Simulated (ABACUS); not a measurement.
# Geometry relaxation, with input and output: Ir (part 2 of 2)

The same run, continued: Ir (Fm-3m, 1 atom in the cell); Kohn-Sham DFT of a periodic cell, SOGGA, PseudoDojo NC SR 0.4.1 PBE standard, no spin polarisation (ABACUS 3.10.1); cutoff 925.19 eV, 10×10×10 k-mesh, fermi-dirac of 0.05 eV. The structure derives from an entry of the Crystallography Open Database.

Geometry of the input (Å; fractional positions):
```
0.0000  1.9156  1.9156
1.9156  0.0000  1.9156
1.9156  1.9156  0.0000
Ir 0.0000  0.0000  0.0000
```

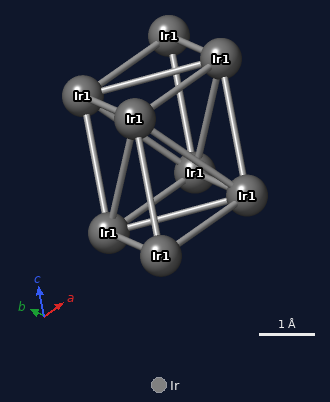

Figure 1. The geometry at step 2 of the log (ball-and-stick view of the cell of the calculation, seen slightly off an axis; atoms are numbered from 1 in the order of the input).

**The program's output, continued**
```
 charge density convergence is achieved
 final etot is -3126.8572091 eV
 EFERMI = 26.094637513 eV

 STATE ENERGY(eV) AND OCCUPATIONS    NSPIN == 1
[... levels at 12 further k points ...]

------------------------------------------------------------------------------------------
 TOTAL-FORCE (eV/Angstrom)
------------------------------------------------------------------------------------------
                       Ir1         0.0000000000         0.0000000000         0.0000000000
------------------------------------------------------------------------------------------

----------------------------------------------------------------
 TOTAL-STRESS (KBAR)
----------------------------------------------------------------
       -41.8321305520         0.0000000000         0.0000000000
         0.0000000000       -41.8321305520        -0.0000000000
         0.0000000000        -0.0000000000       -41.8321305520
----------------------------------------------------------------
 TOTAL-PRESSURE: -41.832131 KBAR

 Largest gradient in force is 0.000000 eV/A.
 Threshold is 0.005000 eV/A.

 Largest gradient in stress is 41.832131 kbar.
 Threshold is 1.000000 kbar.

 Relaxation is not converged yet!
CARTESIAN COORDINATES ( UNIT =       1.889726124600 Bohr ).
    atom                   x                   y                   z     mag                  vx                  vy                  vz
tauc_Ir1            0.0000000000        0.0000000000        0.0000000000  0.0000        0.0000000000        0.0000000000        0.0000000000

                          Volume (Bohr^3) = 89.744271
                             Volume (A^3) = 13.298713

 Lattice vectors: (Cartesian coordinate: in unit of a_0)
            +0.000000           +1.880442           +1.880442
            +1.880442           +0.000000           +1.880442
            +1.880442           +1.880442           +0.000000
 Reciprocal vectors: (Cartesian coordinate: in unit of 2 pi/a_0)
            -0.265895           +0.265895           +0.265895
            +0.265895           -0.265895           +0.265895
            +0.265895           +0.265895           -0.265895

 -------------------------------------------
 STEP OF RELAXATION : 2
 -------------------------------------------

[... set-up of the moved cell ...]

 PW ALGORITHM --------------- ION=   2  ELEC=   1--------------------------------
 Notice: Threshold on eigenvalues was too large.
 hsover_error=0.170000 > DRHO=0.000062
 Origin diag ethr = 0.010000
 New diag ethr = 0.000000

 Density error is 0.000021456232
                          Error Threshold = 0.000000362682
----------------------------------------------------------
     Energy           Rydberg                 eV
----------------------------------------------------------
 E_KohnSham     -229.8171088865      -3126.8221787430
 E_Harris       -229.7825418121      -3126.3518695680
 E_Fermi        2.0549037438         27.9583997569
----------------------------------------------------------

[... 2 further cycles ...]
 PW ALGORITHM --------------- ION=   2  ELEC=   4--------------------------------

 Density error is 0.000000000757
                          Error Threshold = 0.000000000292
----------------------------------------------------------
     Energy           Rydberg                 eV
----------------------------------------------------------
 E_KohnSham     -229.8171151242      -3126.8222636116
 E_KS(sigma->0) -229.8168106839      -3126.8181214888
 E_Harris       -229.8170623882      -3126.8215461008
 E_band         -3.8792898930        -52.7804467383
 E_one_elec     -27.4581812333       -373.5877214897
 E_Hartree      27.3810961933        372.5389257150
 E_xc           -43.3010890643       -589.1415408795
 E_Ewald        -186.4383321394      -2536.6236427119
 E_entropy(-TS) -0.0006088806        -0.0082842456
 E_descf        0.0000000000         0.0000000000
 E_exx          0.0000000000         0.0000000000
 E_Fermi        2.0558686384         27.9715278217
----------------------------------------------------------

 charge density convergence is achieved
 final etot is -3126.82226361160 eV
 EFERMI = 27.97152782172 eV

 STATE ENERGY(eV) AND OCCUPATIONS    NSPIN == 1
[... levels at 12 further k points ...]

------------------------------------------------------------------------------------------
 TOTAL-FORCE (eV/Angstrom)
------------------------------------------------------------------------------------------
                       Ir1         0.0000000000         0.0000000000         0.0000000000
------------------------------------------------------------------------------------------

----------------------------------------------------------------
 TOTAL-STRESS (KBAR)
----------------------------------------------------------------
       202.4227116438        -0.0000000000         0.0000000000
        -0.0000000000       202.4227116438         0.0000000000
        -0.0000000000         0.0000000000       202.4227116438
----------------------------------------------------------------
 TOTAL-PRESSURE: 202.422712 KBAR

 Largest gradient in force is 0.000000 eV/A.
 Threshold is 0.005000 eV/A.

 Largest gradient in stress is 202.422712 kbar.
 Threshold is 1.000000 kbar.

 Relaxation is not converged yet!
CARTESIAN COORDINATES ( UNIT =       1.889726124600 Bohr ).
    atom                   x                   y                   z     mag                  vx                  vy                  vz
tauc_Ir1            0.0000000000        0.0000000000        0.0000000000  0.0000        0.0000000000        0.0000000000        0.0000000000

                          Volume (Bohr^3) = 93.888129
                             Volume (A^3) = 13.912769

 Lattice vectors: (Cartesian coordinate: in unit of a_0)
            -0.000000           +1.908951           +1.908951
            +1.908951           -0.000000           +1.908951
            +1.908951           +1.908951           +0.000000
 Reciprocal vectors: (Cartesian coordinate: in unit of 2 pi/a_0)
            -0.261924           +0.261924           +0.261924
            +0.261924           -0.261924           +0.261924
            +0.261924           +0.261924           -0.261924

 -------------------------------------------
 STEP OF RELAXATION : 3
 -------------------------------------------

[... set-up of the moved cell ...]

 PW ALGORITHM --------------- ION=   3  ELEC=   1--------------------------------
 Notice: Threshold on eigenvalues was too large.
 hsover_error=0.170000 > DRHO=0.000135
 Origin diag ethr = 0.010000
 New diag ethr = 0.000001

 Density error is 0.000074439443
                          Error Threshold = 0.000000794091
----------------------------------------------------------
     Energy           Rydberg                 eV
----------------------------------------------------------
 E_KohnSham     -229.8198054180      -3126.8588669363
 E_Harris       -229.8864543405      -3127.7656720477
 E_Fermi        1.9450844489         26.4642315959
----------------------------------------------------------

[... 2 further cycles ...]
 PW ALGORITHM --------------- ION=   3  ELEC=   4--------------------------------

 Density error is 0.000000002838
                          Error Threshold = 0.000000000993
----------------------------------------------------------
     Energy           Rydberg                 eV
----------------------------------------------------------
 E_KohnSham     -229.8198278456      -3126.8591720792
 E_KS(sigma->0) -229.8195057359      -3126.8547895525
 E_Harris       -229.8199437570      -3126.8607491346
 E_band         -5.5163826186        -75.0542359617
 E_one_elec     -31.4466380905       -427.8534609752
 E_Hartree      28.5084309782        387.8771023429
 E_xc           -43.2269053909       -588.1322202237
 E_Ewald        -183.6540711230      -2498.7418281697
 E_entropy(-TS) -0.0006442193        -0.0087650535
 E_descf        0.0000000000         0.0000000000
 E_exx          0.0000000000         0.0000000000
 E_Fermi        1.9432671171         26.4395055282
----------------------------------------------------------

 charge density convergence is achieved
 final etot is -3126.85917207923 eV
 EFERMI = 26.43950552825 eV

 STATE ENERGY(eV) AND OCCUPATIONS    NSPIN == 1
[... levels at 12 further k points ...]

------------------------------------------------------------------------------------------
 TOTAL-FORCE (eV/Angstrom)
------------------------------------------------------------------------------------------
                       Ir1         0.0000000000         0.0000000000         0.0000000000
------------------------------------------------------------------------------------------

----------------------------------------------------------------
 TOTAL-STRESS (KBAR)
----------------------------------------------------------------
        -1.0051897990         0.0000000000        -0.0000000000
        -0.0000000000        -1.0051897990         0.0000000000
        -0.0000000000         0.0000000000        -1.0051897990
----------------------------------------------------------------
 TOTAL-PRESSURE: -1.005190 KBAR

 Largest gradient in force is 0.000000 eV/A.
 Threshold is 0.005000 eV/A.

 Largest gradient in stress is 1.005190 kbar.
 Threshold is 1.000000 kbar.

 Relaxation is not converged yet!
CARTESIAN COORDINATES ( UNIT =       1.889726124600 Bohr ).
    atom                   x                   y                   z     mag                  vx                  vy                  vz
tauc_Ir1            0.0000000000        0.0000000000        0.0000000000  0.0000        0.0000000000        0.0000000000        0.0000000000

                          Volume (Bohr^3) = 93.866391
                             Volume (A^3) = 13.909547

 Lattice vectors: (Cartesian coordinate: in unit of a_0)
            -0.000000           +1.908803           +1.908803
            +1.908803           -0.000000           +1.908803
            +1.908803           +1.908803           +0.000000
 Reciprocal vectors: (Cartesian coordinate: in unit of 2 pi/a_0)
            -0.261944           +0.261944           +0.261944
            +0.261944           -0.261944           +0.261944
            +0.261944           +0.261944           -0.261944

 -------------------------------------------
 STEP OF RELAXATION : 4
 -------------------------------------------

[... set-up of the moved cell ...]

 PW ALGORITHM --------------- ION=   4  ELEC=   1--------------------------------
 Notice: Threshold on eigenvalues was too large.
 hsover_error=0.170000 > DRHO=0.000016
 Origin diag ethr = 0.010000
 New diag ethr = 0.000000

 Density error is 0.000015759887
                          Error Threshold = 0.000000092238
----------------------------------------------------------
     Energy           Rydberg                 eV
----------------------------------------------------------
 E_KohnSham     -229.8198231839      -3126.8591086533
 E_Harris       -229.7890603479      -3126.4405587971
 E_Fermi        1.9429835153         26.4356469287
----------------------------------------------------------

[... 2 further cycles ...]
 PW ALGORITHM --------------- ION=   4  ELEC=   4--------------------------------

 Density error is 0.000000000561
                          Error Threshold = 0.000000000199
----------------------------------------------------------
     Energy           Rydberg                 eV
----------------------------------------------------------
 E_KohnSham     -229.8198279075      -3126.8591729212
 E_KS(sigma->0) -229.8195058987      -3126.8547917665
 E_Harris       -229.8197792051      -3126.8585102914
 E_band         -5.5082449037        -74.9435166700
 E_one_elec     -31.4263500628       -427.5774281971
 E_Hartree      28.5027092903        387.7992547850
 E_xc           -43.2272960746       -588.1375357480
 E_Ewald        -183.6682470426      -2498.9347014516
 E_entropy(-TS) -0.0006440176        -0.0087623095
 E_descf        0.0000000000         0.0000000000
 E_exx          0.0000000000         0.0000000000
 E_Fermi        1.9438279663         26.4471362740
----------------------------------------------------------

 charge density convergence is achieved
 final etot is -3126.85917292120 eV
 EFERMI = 26.44713627403 eV

 STATE ENERGY(eV) AND OCCUPATIONS    NSPIN == 1
 1/12 kpoint (Cartesian) = 0.00000 0.00000 0.00000 (893 pws)
       1     -66.589951       0.002000
       2     -23.009527       0.002000
       3     -23.009527       0.002000
       4     -23.009527       0.002000
       5      14.923227       0.002000
       6      22.351615       0.002000
       7      22.351615       0.002000
       8      22.351615       0.002000
       9      25.164505       0.002000
      10      25.164505       0.002000
      11      39.751947       0.000000
      12      45.393967       0.000000
      13      45.393967       0.000000

 2/12 kpoint (Cartesian) = 0.02619 0.02619 0.02619 (914 pws)
       1     -66.583136       0.016000
       2     -23.093289       0.016000
       3     -23.020951       0.016000
       4     -23.020951       0.016000
       5      15.371065       0.016000
       6      22.116815       0.016000
       7      22.536846       0.016000
       8      22.536846       0.016000
       9      25.048167       0.016000
      10      25.048167       0.016000
      11      40.521027       0.000000
      12      43.672187       0.000000
      13      46.152228       0.000000

 3/12 kpoint (Cartesian) = 0.05239 0.05239 0.05239 (914 pws)
       1     -66.565260       0.016000
       2     -23.309154       0.016000
       3     -23.050731       0.016000
       4     -23.050731       0.016000
       5      16.531891       0.016000
       6      21.749980       0.016000
       7      22.821822       0.016000
       8      22.821822       0.016000
       9      25.053188       0.016000
      10      25.053188       0.016000
      11      40.916800       0.000000
      12      42.336038       0.000000
      13      48.234898       0.000000

 4/12 kpoint (Cartesian) = 0.07858 0.07858 0.07858 (905 pws)
       1     -66.543102       0.016000
       2     -23.569503       0.016000
       3     -23.087307       0.016000
       4     -23.087307       0.016000
       5      17.666209       0.016000
       6      22.187865       0.016000
       7      22.687982       0.016000
       8      22.687982       0.016000
       9      25.786286       0.016000
      10      25.786286       0.016000
      11      38.433502       0.000000
      12      41.977157       0.000000
      13      49.572957       0.000000

 5/12 kpoint (Cartesian) = 0.10478 0.10478 0.10478 (899 pws)
       1     -66.525126       0.016000
       2     -23.775217       0.016000
       3     -23.116714       0.016000
       4     -23.116714       0.016000
       5      17.997962       0.016000
       6      22.381188       0.016000
       7      22.381188       0.016000
       8      24.021852       0.016000
       9      26.827466       0.000008
      10      26.827466       0.000008
      11      35.556053       0.000000
      12      40.073029       0.000000
      13      46.644504       0.000000

 6/12 kpoint (Cartesian) = 0.13097 0.13097 0.13097 (886 pws)
       1     -66.518247       0.008000
       2     -23.852688       0.008000
       3     -23.127903       0.008000
       4     -23.127903       0.008000
       5      17.998257       0.008000
       6      22.248853       0.008000
       7      22.248853       0.008000
       8      25.391435       0.008000
       9      27.321055       0.000000
      10      27.321055       0.000000
      11      33.784809       0.000000
      12      39.409481       0.000000
      13      45.489903       0.000000

[... levels at 6 further k points ...]

------------------------------------------------------------------------------------------
 TOTAL-FORCE (eV/Angstrom)
------------------------------------------------------------------------------------------
                       Ir1         0.0000000000         0.0000000000         0.0000000000
------------------------------------------------------------------------------------------

----------------------------------------------------------------
 TOTAL-STRESS (KBAR)
----------------------------------------------------------------
         0.1062749943        -0.0000000000         0.0000000000
        -0.0000000000         0.1062749943         0.0000000000
        -0.0000000000         0.0000000000         0.1062749943
----------------------------------------------------------------
 TOTAL-PRESSURE: 0.106275 KBAR

 Largest gradient in force is 0.000000 eV/A.
 Threshold is 0.005000 eV/A.

 Largest gradient in stress is 0.106275 kbar.
 Threshold is 1.000000 kbar.

 Relaxation is converged!

 --------------------------------------------
 !FINAL_ETOT_IS -3126.8591729212034807 eV
 --------------------------------------------
```

**Trajectory as extended XYZ (Å, eV, eV/Å), 4 frames, from step=0 to step=3**
```
1
Lattice="0.0000 1.9156 1.9156 1.9156 0.0000 1.9156 1.9156 1.9156 0.0000" Properties=species:S:1:pos:R:3:forces:R:3 step=0 energy=-3126.85721 pressure_GPa=-4.18
Ir    0.0000    0.0000    0.0000    0.0000   0.0000   0.0000
1
Lattice="0.0000 1.8804 1.8804 1.8804 0.0000 1.8804 1.8804 1.8804 0.0000" Properties=species:S:1:pos:R:3:forces:R:3 step=1 energy=-3126.82226 pressure_GPa=20.24
Ir    0.0000    0.0000    0.0000    0.0000   0.0000   0.0000
1
Lattice="-0.0000 1.9090 1.9090 1.9090 -0.0000 1.9090 1.9090 1.9090 0.0000" Properties=species:S:1:pos:R:3:forces:R:3 step=2 energy=-3126.85917 pressure_GPa=-0.10
Ir    0.0000    0.0000    0.0000    0.0000   0.0000   0.0000
1
Lattice="-0.0000 1.9088 1.9088 1.9088 -0.0000 1.9088 1.9088 1.9088 0.0000" Properties=species:S:1:pos:R:3:forces:R:3 step=3 energy=-3126.85917 pressure_GPa=0.01
Ir    0.0000    0.0000    0.0000    0.0000   0.0000   0.0000
```

**Key numbers**

| quantity | value |
| --- | --- |
| outcome | converged |
| space group (tolerance 0.01 Å) | Fm-3m (225) |
| electrons treated | 17 |
| free energy | −3126.8592 eV |
| Fermi energy | 26.447 eV |
| gap on the k-point mesh | none (metallic) |
| pressure | 0.01 GPa |
| final volume | 13.91 Å³ |
| largest force (length of the vector) at the end | under 0.001 eV/Å |
| final cell | a = 2.699 Å, b = 2.699 Å, c = 2.699 Å, α = 60.00°, β = 60.00°, γ = 60.00° |
| hardware | 4 threads of Intel Xeon (Sapphire Rapids), 16 GiB of memory available, shared host |

**Notes**

Spin–orbit coupling is left out, which matters for Ir.
